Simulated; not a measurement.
Run report: CuSi12C12, single-point calculation (part 2 of 4)

Continued. System: CuSi12C12 (slab, 25 atoms in the cell). Method: DFT PBE+D3(BJ), scalar-relativistic, plane waves, PAW, PAW set soft_1, spin-polarised; cutoff 420 eV, 6×6×1 k-mesh, Gaussian smearing of 0.05 eV, collinear spins. The structure derives from an entry of the Crystallography Open Database.

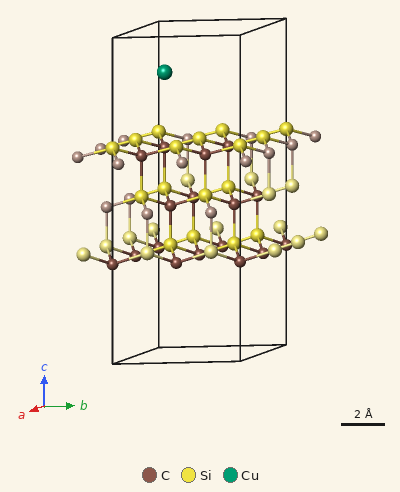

**Figure 1.** The input geometry (ball-and-stick view of the cell of the calculation, with the vacuum cut short, seen slightly off an axis; neighbours outside the cell are drawn fainter). An atom can appear more than once, as a periodic image.

## Output, continued
```
SCF iter   1: F=—  HF=-17299.527448 eV  |F-HF|=—  |Δ(HF+E_count)|=         —  Δρ=1.68e-1 (↑1.24e-1 ↓1.68e-1)  dr2=1.11e3  dr2_m=3.72e0  M=2.358 μB ∫|m|=2.516 μB  β_m=1.00  ethr=3.10e-3  p=-0.000 e·Å  D=-1.16e-6 V/Å  ΔV_dip=0.00 eV  dr2_dipole=3.08e2  V_vac-E_F(+/−)=5.51/5.51 eV  ⟨swp⟩=10.6  Hψ=7419  notcnv=0  defer=84
efield: sawtooth ramp at fractional position 0.8429 (placed from the atoms, in the widest stretch of the axis that holds none; the zero of the levels goes with the place), width 0.0400; the density the first Hamiltonian is built on has a dipole p = -0.000 e·Å; the dipole correction subtracts the counter field D = -1.16e-6 V/Å, which shifts the + side's vacuum level by +0.00 eV against the − side's; the planar-averaged density in the ramp window peaks in size at 4.0e-6 e/Å³
preconditioner: auto → LDOS  [metal: Δε(μ)=0.001 eV  Ē_g=11.433 eV  σ=0.050 eV  W_gap=0.01  n_scr=80 (ndim 8)  ℏωp=14.0 eV  f_vac=0.532  D(μ)=42.03/eV (n_scr^D=400)]
spin=Collinear: LDOS preconditioning applied to the charge; magnetization (m = ρ↑ − ρ↓) channel mixes plain (no charge-response kernel on spin).
SCF iter   2: F=—  HF=-17274.024527 eV  |F-HF|=—  |Δ(HF+E_count)|=    2.55e1  Δρ=1.40e-1 (↑1.17e-1 ↓1.40e-1)  dr2=8.42e2  dr2_m=2.07e0  M=3.000 μB ∫|m|=3.376 μB  β_m=1.00  ethr=3.10e-3  p=0.387 e·Å  D=9.30e-2 V/Å  ΔV_dip=-2.14 eV  dr2_dipole=2.21e2  V_vac-E_F(+/−)=5.16/7.29 eV  ⟨swp⟩=3.2  Hψ=2474  notcnv=0  defer=239  κ⁻¹=1.0e0(r=1)
preconditioner: auto → Resta (q_TF=auto, 1.995 Å⁻¹)  ε∞=2.7  [insulator: Δε(μ)=0.088 eV  Ē_g=10.783 eV  σ=0.050 eV  W_gap=0.77  n_scr=80 (ndim 8)  ℏωp=14.0 eV  f_vac=0.517  D(μ)=3.54/eV (n_scr^D=6)  ε∞_Penn≈2.7  vacuum switching on, ρ_ref=8.4e-3 e/Å³]
spin=Collinear: Resta preconditioning applied to the charge; magnetization (m = ρ↑ − ρ↓) channel mixes plain (no charge-response kernel on spin).
SCF iter   3: F=—  HF=-17505.469953 eV  |F-HF|=—  |Δ(HF+E_count)|=    2.31e2  Δρ=1.41e-1 (↑8.63e-2 ↓1.41e-1)  dr2=9.41e3  dr2_m=2.06e1  M=0.431 μB ∫|m|=0.508 μB  β_m=0.30  ethr=3.10e-3  p=3.792 e·Å  D=9.12e-1 V/Å  ΔV_dip=-20.95 eV  dr2_dipole=1.13e4  V_vac-E_F(+/−)=-5.70/15.25 eV  ⟨swp⟩=28.7  Hψ=22285  notcnv=0  defer=251  κ⁻¹=8.3e-4(r=2)
SCF iter   4: F=—  HF=-17292.135602 eV  |F-HF|=—  |Δ(HF+E_count)|=    2.13e2  Δρ=1.02e-1 (↑3.91e-2 ↓1.02e-1)  dr2=2.35e2  dr2_m=9.19e0  M=0.039 μB ∫|m|=0.548 μB  β_m=0.30  ethr=3.10e-3  p=0.074 e·Å  D=1.77e-2 V/Å  ΔV_dip=-0.41 eV  dr2_dipole=9.27e1  V_vac-E_F(+/−)=6.95/7.41 eV  ⟨swp⟩=11.1  Hψ=8627  notcnv=0  defer=262  κ⁻¹=3.8e-4(r=3)
SCF iter   5: F=—  HF=-17276.090818 eV  |F-HF|=—  |Δ(HF+E_count)|=    1.60e1  Δρ=7.04e-2 (↑2.57e-2 ↓7.04e-2)  dr2=1.16e2  dr2_m=4.32e0  M=-0.116 μB ∫|m|=0.190 μB  β_m=0.30  ethr=3.10e-3  p=0.082 e·Å  D=1.98e-2 V/Å  ΔV_dip=-0.45 eV  dr2_dipole=1.77e1  V_vac-E_F(+/−)=6.46/6.93 eV  ⟨swp⟩=8.7  Hψ=3355  notcnv=0  defer=259  κ⁻¹=3.3e-4(r=4)
SCF iter   6: F=—  HF=-17268.703611 eV  |F-HF|=—  |Δ(HF+E_count)|=    7.39e0  Δρ=5.65e-2 (↑2.51e-2 ↓5.65e-2)  dr2=6.91e1  dr2_m=2.03e0  M=-0.210 μB ∫|m|=0.265 μB  β_m=0.30  ethr=3.10e-3  p=-0.146 e·Å  D=-3.50e-2 V/Å  ΔV_dip=0.80 eV  dr2_dipole=8.59e0  V_vac-E_F(+/−)=7.85/7.08 eV  ⟨swp⟩=6.6  Hψ=2372  notcnv=0  defer=268  κ⁻¹=4.3e-6(r=5)
SCF iter   7: F=—  HF=-17267.306038 eV  |F-HF|=—  |Δ(HF+E_count)|=    1.40e0  Δρ=3.23e-2 (↑2.07e-2 ↓3.23e-2)  dr2=1.96e2  dr2_m=9.42e-1  M=0.127 μB ∫|m|=0.167 μB  β_m=0.30  ethr=3.10e-3  p=-0.944 e·Å  D=-2.27e-1 V/Å  ΔV_dip=5.22 eV  dr2_dipole=6.81e1  V_vac-E_F(+/−)=12.99/7.88 eV  ⟨swp⟩=7.6  Hψ=3346  notcnv=0  defer=276  κ⁻¹=3.3e-6(r=6)
SCF iter   8: F=—  HF=-17262.635364 eV  |F-HF|=—  |Δ(HF+E_count)|=    4.67e0  Δρ=2.42e-2 (↑1.67e-2 ↓2.42e-2)  dr2=1.18e2  dr2_m=4.81e-1  M=-0.046 μB ∫|m|=0.141 μB  β_m=0.30  ethr=3.10e-3  p=-0.777 e·Å  D=-1.87e-1 V/Å  ΔV_dip=4.29 eV  dr2_dipole=4.13e1  V_vac-E_F(+/−)=11.70/7.49 eV  ⟨swp⟩=7.7  Hψ=2626  notcnv=0  defer=259  κ⁻¹=2.7e-6(r=7)
SCF iter   9: F=—  HF=-17260.177441 eV  |F-HF|=—  |Δ(HF+E_count)|=    2.46e0  Δρ=1.52e-2 (↑9.45e-3 ↓1.52e-2)  dr2=3.52e1  dr2_m=2.45e-1  M=-0.244 μB ∫|m|=0.304 μB  β_m=0.30  ethr=3.10e-3  p=-0.346 e·Å  D=-8.32e-2 V/Å  ΔV_dip=1.91 eV  dr2_dipole=1.35e1  V_vac-E_F(+/−)=8.71/6.84 eV  ⟨swp⟩=7.7  Hψ=2299  notcnv=0  defer=254
Mixer restart at iter 9: flushing history
spin-set hold released at iteration 9 (site moments contracting): the magnetisation degrees of freedom join the quasi-Newton model from the next iteration; the mixer history was flushed
SCF iter  10: F=—  HF=-17287.554244 eV  |F-HF|=—  |Δ(HF+E_count)|=    2.74e1  Δρ=3.46e-2 (↑3.32e-2 ↓3.46e-2)  dr2=8.31e2  dr2_m=1.32e-1  M=0.045 μB ∫|m|=0.084 μB  β_m=0.30  ethr=3.10e-3  p=1.003 e·Å  D=2.41e-1 V/Å  ΔV_dip=-5.54 eV  dr2_dipole=4.32e2  V_vac-E_F(+/−)=3.46/9.03 eV  ⟨swp⟩=16.2  Hψ=6656  notcnv=0  defer=276  κ⁻¹=1.0e0(r=1)
density mixer auto → broyden: no gap read (density of states about μ 0.93 of a free-electron gas's, 80 screened modes)
SCF iter  11: F=—  HF=-17259.263555 eV  |F-HF|=—  |Δ(HF+E_count)|=    2.83e1  Δρ=1.09e-2 (↑1.09e-2 ↓9.64e-3)  dr2=2.40e1  dr2_m=9.37e-2  M=-0.130 μB ∫|m|=0.237 μB  β_m=0.30  ethr=3.10e-3  p=-0.103 e·Å  D=-2.48e-2 V/Å  ΔV_dip=0.57 eV  dr2_dipole=7.13e0  V_vac-E_F(+/−)=7.66/7.12 eV  ⟨swp⟩=10.4  Hψ=5430  notcnv=1  defer=246  κ⁻¹=2.4e-3(r=2)
SCF iter  12: F=—  HF=-17258.825296 eV  |F-HF|=—  |Δ(HF+E_count)|=   4.38e-1  Δρ=6.36e-3 (↑6.36e-3 ↓6.06e-3)  dr2=1.79e0  dr2_m=7.97e-2  M=-0.227 μB ∫|m|=0.297 μB  β_m=0.30  ethr=3.10e-3  p=-0.007 e·Å  D=-1.61e-3 V/Å  ΔV_dip=0.04 eV  dr2_dipole=1.87e-2  V_vac-E_F(+/−)=6.94/6.93 eV  ⟨swp⟩=3.9  Hψ=1486  notcnv=2  defer=246  κ⁻¹=4.4e-4(r=3)
SCF iter  13: F=—  HF=-17258.740587 eV  |F-HF|=—  |Δ(HF+E_count)|=   8.47e-2  Δρ=4.68e-3 (↑3.42e-3 ↓4.68e-3)  dr2=5.73e-1  dr2_m=5.90e-2  M=-0.293 μB ∫|m|=0.428 μB  β_m=0.30  ethr=1.56e-3  p=0.075 e·Å  D=1.81e-2 V/Å  ΔV_dip=-0.42 eV  dr2_dipole=4.06e-2  V_vac-E_F(+/−)=6.45/6.89 eV  ⟨swp⟩=3.0  Hψ=1284  notcnv=0  defer=248  κ⁻¹=4.2e-5(r=4)
SCF iter  14: F=—  HF=-17258.757432 eV  |F-HF|=—  |Δ(HF+E_count)|=   1.68e-2  Δρ=4.32e-3 (↑4.32e-3 ↓1.92e-3)  dr2=1.91e0  dr2_m=3.19e-2  M=-0.627 μB ∫|m|=0.968 μB  β_m=0.30  ethr=4.98e-4  p=0.363 e·Å  D=8.71e-2 V/Å  ΔV_dip=-2.00 eV  dr2_dipole=6.43e-1  V_vac-E_F(+/−)=4.77/6.78 eV  ⟨swp⟩=5.1  Hψ=1708  notcnv=0  defer=253  κ⁻¹=6.1e-6(r=5)
SCF iter  15: F=—  HF=-17258.740872 eV  |F-HF|=—  |Δ(HF+E_count)|=   1.66e-2  Δρ=3.59e-3 (↑3.59e-3 ↓2.10e-3)  dr2=4.87e-1  dr2_m=4.22e-2  M=-0.733 μB ∫|m|=1.117 μB  β_m=0.30  ethr=4.98e-4  p=0.350 e·Å  D=8.41e-2 V/Å  ΔV_dip=-1.93 eV  dr2_dipole=1.46e-1  V_vac-E_F(+/−)=4.83/6.77 eV  ⟨swp⟩=1.9  Hψ=1337  notcnv=0  defer=249  κ⁻¹=2.6e-6(r=6)
SCF iter  16: F=—  HF=-17258.771144 eV  |F-HF|=—  |Δ(HF+E_count)|=   3.03e-2  Δρ=3.94e-3 (↑3.94e-3 ↓2.28e-3)  dr2=6.40e-1  dr2_m=5.55e-2  M=-0.879 μB ∫|m|=1.457 μB  β_m=0.30  ethr=4.23e-4  p=0.363 e·Å  D=8.73e-2 V/Å  ΔV_dip=-2.01 eV  dr2_dipole=2.11e-1  V_vac-E_F(+/−)=4.75/6.76 eV  ⟨swp⟩=1.8  Hψ=995  notcnv=0  defer=245  κ⁻¹=8.6e-7(r=7)
SCF iter  17: F=—  HF=-17258.760269 eV  |F-HF|=—  |Δ(HF+E_count)|=   1.09e-2  Δρ=3.84e-3 (↑3.84e-3 ↓2.11e-3)  dr2=7.14e-1  dr2_m=4.98e-2  M=-0.819 μB ∫|m|=1.307 μB  β_m=0.30  ethr=4.23e-4  p=0.361 e·Å  D=8.68e-2 V/Å  ΔV_dip=-1.99 eV  dr2_dipole=2.44e-1  V_vac-E_F(+/−)=4.77/6.77 eV  ⟨swp⟩=1.4  Hψ=996  notcnv=0  defer=244  κ⁻¹=4.4e-8(r=8)
SCF iter  18: F=—  HF=-17258.731835 eV  |F-HF|=—  |Δ(HF+E_count)|=   2.84e-2  Δρ=4.00e-3 (↑4.00e-3 ↓2.78e-3)  dr2=5.61e-1  dr2_m=9.33e-3  M=-0.095 μB ∫|m|=0.615 μB  β_m=1.10  ethr=4.23e-4  p=0.375 e·Å  D=9.02e-2 V/Å  ΔV_dip=-2.07 eV  dr2_dipole=2.12e-1  V_vac-E_F(+/−)=4.67/6.74 eV  ⟨swp⟩=2.5  Hψ=1083  notcnv=0  defer=244  κ⁻¹=1.3e-7(r=8)
SCF iter  19: F=—  HF=-17258.800994 eV  |F-HF|=—  |Δ(HF+E_count)|=   6.92e-2  Δρ=3.38e-3 (↑3.38e-3 ↓2.67e-3)  dr2=6.11e-1  dr2_m=5.36e-2  M=-0.387 μB ∫|m|=1.465 μB  β_m=0.30  ethr=4.23e-4  p=0.395 e·Å  D=9.49e-2 V/Å  ΔV_dip=-2.18 eV  dr2_dipole=2.83e-1  V_vac-E_F(+/−)=4.56/6.74 eV  ⟨swp⟩=2.4  Hψ=1445  notcnv=0  defer=251  κ⁻¹=8.1e-7(r=8)
SCF iter  20: F=—  HF=-17258.723735 eV  |F-HF|=—  |Δ(HF+E_count)|=   7.73e-2  Δρ=1.97e-3 (↑1.97e-3 ↓1.10e-3)  dr2=2.71e-2  dr2_m=1.08e-2  M=0.053 μB ∫|m|=0.735 μB  β_m=0.46  ethr=4.23e-4  p=0.384 e·Å  D=9.23e-2 V/Å  ΔV_dip=-2.12 eV  dr2_dipole=2.95e-4  V_vac-E_F(+/−)=4.64/6.76 eV  ⟨swp⟩=1.9  Hψ=955  notcnv=0  defer=251  κ⁻¹=4.1e-6(r=8)
SCF iter  21: F=—  HF=-17258.724143 eV  |F-HF|=—  |Δ(HF+E_count)|=   4.08e-4  Δρ=1.17e-3 (↑1.17e-3 ↓1.03e-3)  dr2=3.10e-2  dr2_m=2.82e-3  M=-0.067 μB ∫|m|=0.317 μB  β_m=1.20  ethr=2.36e-5  p=0.402 e·Å  D=9.67e-2 V/Å  ΔV_dip=-2.22 eV  dr2_dipole=5.04e-3  V_vac-E_F(+/−)=4.51/6.73 eV  ⟨swp⟩=2.6  Hψ=1668  notcnv=0  defer=253  κ⁻¹=7.0e-6(r=8)
SCF iter  22: F=—  HF=-17258.724714 eV  |F-HF|=—  |Δ(HF+E_count)|=   5.71e-4  Δρ=8.80e-4 (↑8.80e-4 ↓8.70e-4)  dr2=1.23e-2  dr2_m=3.11e-3  M=-0.085 μB ∫|m|=0.331 μB  β_m=0.31  ethr=2.36e-5  p=0.398 e·Å  D=9.57e-2 V/Å  ΔV_dip=-2.20 eV  dr2_dipole=2.34e-3  V_vac-E_F(+/−)=4.52/6.72 eV  ⟨swp⟩=1.1  Hψ=910  notcnv=0  defer=253  κ⁻¹=1.2e-5(r=8)
SCF iter  23: F=—  HF=-17258.723372 eV  |F-HF|=—  |Δ(HF+E_count)|=   1.34e-3  Δρ=4.94e-4 (↑2.81e-4 ↓4.94e-4)  dr2=2.21e-3  dr2_m=9.02e-4  M=-0.177 μB ∫|m|=0.186 μB  β_m=1.16  ethr=1.07e-5  p=0.389 e·Å  D=9.35e-2 V/Å  ΔV_dip=-2.15 eV  dr2_dipole=4.93e-4  V_vac-E_F(+/−)=4.55/6.70 eV  ⟨swp⟩=2.4  Hψ=1635  notcnv=0  defer=253  κ⁻¹=2.4e-4(r=6)
SCF iter  24: F=—  HF=-17258.731747 eV  |F-HF|=—  |Δ(HF+E_count)|=   8.37e-3  Δρ=1.66e-3 (↑1.66e-3 ↓1.10e-3)  dr2=7.09e-3  dr2_m=1.29e-2  M=-0.377 μB ∫|m|=0.456 μB  β_m=1.20  ethr=1.92e-6  p=0.392 e·Å  D=9.43e-2 V/Å  ΔV_dip=-2.17 eV  dr2_dipole=1.71e-5  V_vac-E_F(+/−)=4.52/6.69 eV  ⟨swp⟩=3.2  Hψ=1935  notcnv=0  defer=253  κ⁻¹=2.7e-4(r=6)
SCF iter  25: F=—  HF=-17258.790627 eV  |F-HF|=—  |Δ(HF+E_count)|=   5.89e-2  Δρ=3.42e-3 (↑3.42e-3 ↓1.73e-3)  dr2=6.04e-2  dr2_m=4.42e-2  M=-0.679 μB ∫|m|=0.956 μB  β_m=0.68  ethr=1.92e-6  p=0.395 e·Å  D=9.50e-2 V/Å  ΔV_dip=-2.18 eV  dr2_dipole=5.21e-5  V_vac-E_F(+/−)=4.49/6.67 eV  ⟨swp⟩=4.1  Hψ=2419  notcnv=0  defer=253  κ⁻¹=1.2e-4(r=7)
SCF iter  26: F=—  HF=-17258.806261 eV  |F-HF|=—  |Δ(HF+E_count)|=   1.56e-2  Δρ=3.93e-3 (↑3.93e-3 ↓2.61e-3)  dr2=4.58e-2  dr2_m=7.19e-2  M=-0.090 μB ∫|m|=1.988 μB  β_m=1.20  ethr=1.92e-6  p=0.394 e·Å  D=9.48e-2 V/Å  ΔV_dip=-2.18 eV  dr2_dipole=4.37e-4  V_vac-E_F(+/−)=4.49/6.67 eV  ⟨swp⟩=4.3  Hψ=2466  notcnv=0  defer=253  κ⁻¹=1.1e-4(r=7)
SCF iter  27: F=—  HF=-17258.979877 eV  |F-HF|=—  |Δ(HF+E_count)|=   1.74e-1  Δρ=4.79e-3 (↑4.79e-3 ↓3.76e-3)  dr2=2.39e-1  dr2_m=1.19e-1  M=-0.251 μB ∫|m|=3.429 μB  β_m=1.20  ethr=1.92e-6  p=0.389 e·Å  D=9.35e-2 V/Å  ΔV_dip=-2.15 eV  dr2_dipole=8.51e-2  V_vac-E_F(+/−)=4.49/6.64 eV  ⟨swp⟩=4.9  Hψ=2850  notcnv=0  defer=250  κ⁻¹=2.4e-4(r=6)
SCF iter  28: F=—  HF=-17259.319067 eV  |F-HF|=—  |Δ(HF+E_count)|=   3.39e-1  Δρ=4.59e-3 (↑4.40e-3 ↓4.59e-3)  dr2=2.40e0  dr2_m=9.79e-2  M=-0.362 μB ∫|m|=5.248 μB  β_m=0.30  ethr=1.92e-6  p=0.384 e·Å  D=9.24e-2 V/Å  ΔV_dip=-2.12 eV  dr2_dipole=1.20e0  V_vac-E_F(+/−)=4.52/6.65 eV  ⟨swp⟩=6.3  Hψ=3949  notcnv=0  defer=249
Mixer restart at iter 28: flushing history
SCF iter  29: F=—  HF=-17261.680347 eV  |F-HF|=—  |Δ(HF+E_count)|=    2.36e0  Δρ=3.71e-2 (↑3.69e-2 ↓3.71e-2)  dr2=1.46e2  dr2_m=4.60e-1  M=-0.988 μB ∫|m|=2.242 μB  β_m=0.30  ethr=1.92e-6  p=0.025 e·Å  D=6.00e-3 V/Å  ΔV_dip=-0.14 eV  dr2_dipole=7.56e1  V_vac-E_F(+/−)=5.20/5.34 eV  ⟨swp⟩=8.6  Hψ=4363  notcnv=0  defer=259  κ⁻¹=1.0e0(r=1)
SCF iter  30: F=—  HF=-17259.446573 eV  |F-HF|=—  |Δ(HF+E_count)|=    2.23e0  Δρ=5.83e-3 (↑5.83e-3 ↓4.96e-3)  dr2=1.15e0  dr2_m=4.16e-2  M=-0.338 μB ∫|m|=4.869 μB  β_m=0.30  ethr=1.92e-6  p=0.354 e·Å  D=8.52e-2 V/Å  ΔV_dip=-1.96 eV  dr2_dipole=1.62e-3  V_vac-E_F(+/−)=4.40/6.36 eV  ⟨swp⟩=7.4  Hψ=4556  notcnv=0  defer=258  κ⁻¹=3.3e-3(r=2)
SCF iter  31: F=—  HF=-17259.372797 eV  |F-HF|=—  |Δ(HF+E_count)|=   7.38e-2  Δρ=3.99e-3 (↑3.99e-3 ↓3.67e-3)  dr2=3.72e-1  dr2_m=6.71e-2  M=-0.676 μB ∫|m|=5.304 μB  β_m=0.30  ethr=1.92e-6  p=0.348 e·Å  D=8.37e-2 V/Å  ΔV_dip=-1.92 eV  dr2_dipole=1.80e-1  V_vac-E_F(+/−)=4.48/6.41 eV  ⟨swp⟩=5.5  Hψ=3057  notcnv=0  defer=264  κ⁻¹=8.6e-6(r=3)
SCF iter  32: F=—  HF=-17259.385604 eV  |F-HF|=—  |Δ(HF+E_count)|=   1.28e-2  Δρ=3.76e-3 (↑3.76e-3 ↓3.52e-3)  dr2=3.32e-1  dr2_m=6.19e-2  M=-0.701 μB ∫|m|=5.341 μB  β_m=0.41  ethr=1.92e-6  p=0.344 e·Å  D=8.27e-2 V/Å  ΔV_dip=-1.90 eV  dr2_dipole=1.63e-1  V_vac-E_F(+/−)=4.48/6.38 eV  ⟨swp⟩=2.6  Hψ=1577  notcnv=0  defer=260  κ⁻¹=9.7e-7(r=4)
SCF iter  33: F=—  HF=-17259.510368 eV  |F-HF|=—  |Δ(HF+E_count)|=   1.25e-1  Δρ=1.71e-3 (↑1.71e-3 ↓1.55e-3)  dr2=8.63e-2  dr2_m=1.25e-2  M=-0.981 μB ∫|m|=5.757 μB  β_m=1.20  ethr=1.92e-6  p=0.299 e·Å  D=7.18e-2 V/Å  ΔV_dip=-1.65 eV  dr2_dipole=4.36e-2  V_vac-E_F(+/−)=4.41/6.06 eV  ⟨swp⟩=5.7  Hψ=3329  notcnv=0  defer=259  κ⁻¹=3.1e-7(r=5)
SCF iter  34: F=—  HF=-17259.533200 eV  |F-HF|=—  |Δ(HF+E_count)|=   2.28e-2  Δρ=1.31e-3 (↑1.31e-3 ↓1.10e-3)  dr2=7.08e-2  dr2_m=2.96e-3  M=-1.000 μB ∫|m|=5.924 μB  β_m=1.20  ethr=1.92e-6  p=0.284 e·Å  D=6.82e-2 V/Å  ΔV_dip=-1.57 eV  dr2_dipole=3.21e-2  V_vac-E_F(+/−)=4.41/5.97 eV  ⟨swp⟩=3.9  Hψ=2881  notcnv=0  defer=260  κ⁻¹=1.8e-7(r=6)
SCF iter  35: F=—  HF=-17259.534330 eV  |F-HF|=—  |Δ(HF+E_count)|=   1.13e-3  Δρ=7.04e-4 (↑7.04e-4 ↓5.73e-4)  dr2=2.58e-2  dr2_m=2.29e-4  M=-1.000 μB ∫|m|=5.978 μB  β_m=1.20  ethr=1.92e-6  p=0.270 e·Å  D=6.49e-2 V/Å  ΔV_dip=-1.49 eV  dr2_dipole=1.13e-2  V_vac-E_F(+/−)=4.41/5.90 eV  ⟨swp⟩=3.1  Hψ=1886  notcnv=0  defer=260  κ⁻¹=1.7e-7(r=7)
SCF iter  36: F=—  HF=-17259.532971 eV  |F-HF|=—  |Δ(HF+E_count)|=   1.36e-3  Δρ=4.62e-4 (↑4.62e-4 ↓4.29e-4)  dr2=9.18e-3  dr2_m=2.62e-4  M=-1.000 μB ∫|m|=5.951 μB  β_m=1.20  ethr=1.92e-6  p=0.266 e·Å  D=6.39e-2 V/Å  ΔV_dip=-1.47 eV  dr2_dipole=3.31e-3  V_vac-E_F(+/−)=4.42/5.89 eV  ⟨swp⟩=2.0  Hψ=1035  notcnv=0  defer=260  κ⁻¹=1.6e-7(r=8)
```
